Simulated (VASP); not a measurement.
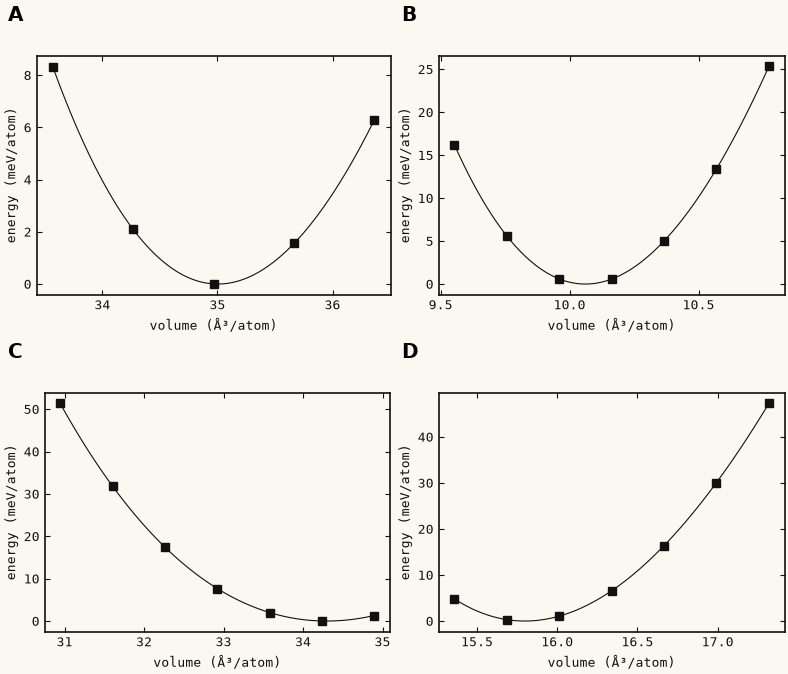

Each panel shows the energy against volume for one of these solids: CdTe, F-43m (No. 216); CuO, Cc (No. 9); Sn, Fd-3m (No. 227); TiAl, P4/mmm (No. 123).

How it was computed, with VASP 6.6.1: plane-wave DFT, no spin polarisation; energies at scaled volumes of the given cell, shape and fractions fixed, counted from the fit's minimum, third-order Birch-Murnaghan fit. Level: PBEsol.

Q: Match the panels to the solids.

A: A is Sn (energy from 0.00 meV/atom to 8.33 meV/atom, V0 35 Å³/atom, B0 41.4 GPa); B is CuO (energy from 0.58 meV/atom to 25.33 meV/atom, V0 10.06 Å³/atom, B0 184 GPa); C is CdTe (energy from 0.01 meV/atom to 51.35 meV/atom, V0 34.3 Å³/atom, B0 41.2 GPa); D is TiAl (energy from 0.31 meV/atom to 47.26 meV/atom, V0 15.8 Å³/atom, B0 120 GPa).

For CuO, limits of the calculation: the atomic fractions, and in a volume scan the shape, are frozen while scaling, which makes layered, chain and framework solids too stiff.

For TiAl, limits of the calculation: the atomic fractions, and in a volume scan the shape, are frozen while scaling, which makes layered, chain and framework solids too stiff.

Wall time of the runs with 2 to 4 atoms in the input: PBEsol equation of state (26 runs), 9.9 s to 6.9 min each; PBEsol single point (3 runs), 11 to 60 s each. They ran on one MPI rank of various AMD EPYC and Intel Xeon processors. Launch command: `mpirun -np 1 vasp_std > vasp.out`. Each time covers all that its run computed. The hosts were shared with other jobs, which can slow a run.
